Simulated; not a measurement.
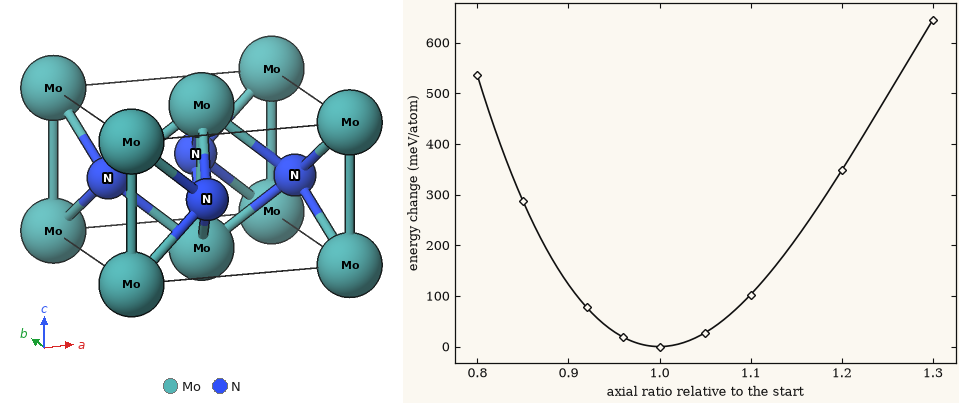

The plot gives the computed energy change against relative axial ratio for MoN₂, space group P4/mbm (No. 127). The cell is drawn beside the plot.

Starting cell:
```xyz
6
Lattice="4.3331 0.0000 0.0000 0.0000 4.3331 0.0000 0.0000 0.0000 2.7519" Properties=species:S:1:pos:R:3 pbc="T T T"
Mo    2.1665    2.1665    0.0000
Mo    0.0000    0.0000    0.0000
N     3.8473    1.6808    1.3759
N     0.4857    2.6523    1.3759
N     1.6808    0.4857    1.3759
N     2.6523    3.8473    1.3759
```

Method: deformation of a crystal at fixed volume, lengths along the axis scaled against those across it, fractional coordinates fixed, by plane-wave density functional theory with PAW datasets, free energies less that of the undisturbed cell; scalar-relativistic. Level: PBE, no spin polarisation.

| setting | value |
| --- | --- |
| wave cutoff | 420 eV |
| k mesh | 12×12×20 |
| occupations | Gaussian |
| smearing width | 0.15 eV |
| k shift | (0, 0, 0) (mesh steps) |
| start | relaxed |
| path | tetragonal |
| axis direction | (0, 0, 1) (Cartesian unit vector) |

At which relative axial ratio is the energy change least?

Answer. The lowest computed point is at relative axial ratio 1.00 (0 meV/atom), and no other minimum shows.

Keep in mind: the atomic fractions, and in a volume scan the shape, are frozen while scaling, which makes layered, chain and framework solids too stiff.

The computed values:

```
axial ratio relative to the start  energy change (meV/atom)
                             0.80                       535
                             0.85                       287
                             0.92                        77
                             0.96                        19
                             1.00                         0
                             1.05                        27
                             1.10                       103
                             1.20                       348
                             1.30                       645
```

Cost: 9 of the runs behind this (PBE single point; inputs of 6 atoms) needed 9.5 to 13 s of wall time each (median 10 s), on one thread of Intel Xeon 6975P-C (Granite Rapids). Launch command: `dft run input.yaml --threads 1 --pin off --max-ram 2560MiB --backend cpu --events-out ev --progress --plain --runs-dir out`. The hosts were shared with other jobs. The program was a development build.
